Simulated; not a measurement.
## Geometry relaxation of TaN (part 3 of 3)

Continued. System: TaN (slab, 6 atoms in the cell). Method: DFT r2SCAN, scalar-relativistic, plane waves, PAW, no spin polarisation; cutoff 500 eV, 12×12×1 k-mesh, Gaussian smearing of 0.1 eV. The structure derives from an entry of the Crystallography Open Database. The input holds or restrains some coordinates. It belongs to a series of runs on one base structure; here: clean slab, lower half held.

Geometry of the input (Å; fractional positions):
```
2.9362  0.0000  0.0000
-1.4681  2.5428  0.0000
0.0000  0.0000  24.2115
Ta 0.3333  0.6667  0.3511
N  0.0000  0.0000  0.4106
Ta 0.3333  0.6667  0.4702
N  0.0000  0.0000  0.5298
Ta 0.3333  0.6667  0.5894
N  0.0000  0.0000  0.6489
```

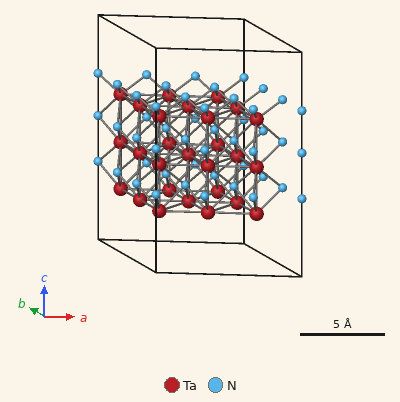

**Figure 1.** The geometry at step 6 of the log (ball-and-stick view of the 3 × 3 repeat of the cell, with the vacuum cut short, seen slightly off an axis).

## Remarks

Warnings of the run: the exchange-correlation potential is rough where the density is thin. Spin–orbit coupling is left out, which matters for Ta.

Run time: a run of the r2SCAN relaxation behind this (6 atoms in its input) took 51 s of wall time on 4 threads of Intel Xeon Platinum 8488C (Sapphire Rapids), with a peak memory of 1 GiB. The host was shared, and the program was a development build.
